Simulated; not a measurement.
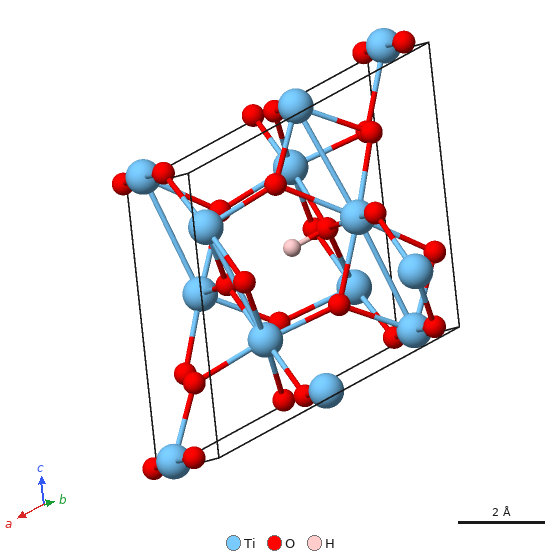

An orthographic ball-and-stick view of the structure, from a general direction. One supercell is framed, with atoms on its boundary repeated. The host is TiO2, in a cell of 24 sites, and the cell is neutral.

Name the defect and give its surroundings.

Answer. An interstitial hydrogen atom. It is bonded to one O at about 1.0 Å. Some metal-metal contacts may not be counted.

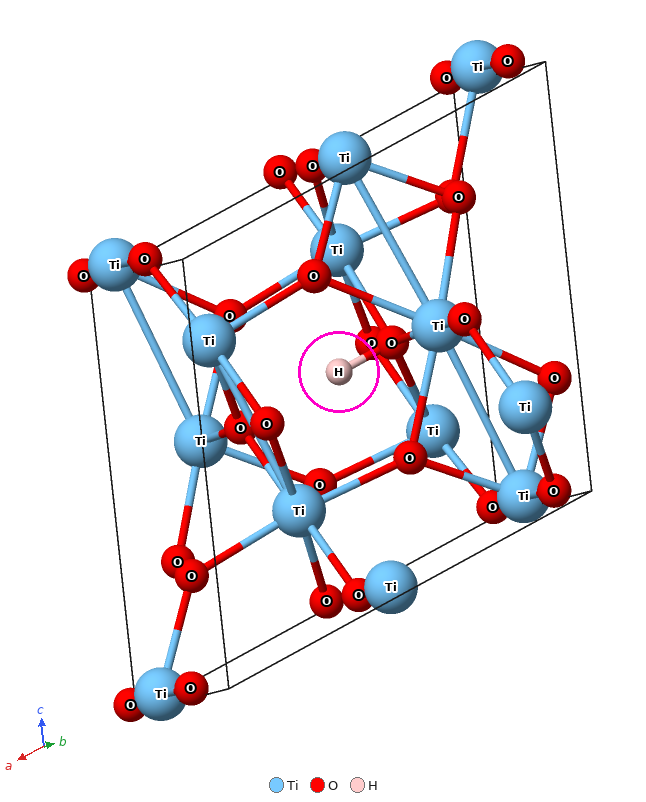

The same cell with a ring at the defect's site.

The atoms were relaxed in the host's cell with the program, DFT PBE+U, scalar-relativistic, plane waves, PAW.

Timing: the PBE+U relaxation behind this (25 atoms in its input) took 4.6 min of wall time on 4 threads of Arm Neoverse V2, with a peak memory of 1.5 GiB. The machine was shared, so the time is rough. The program was a development build.
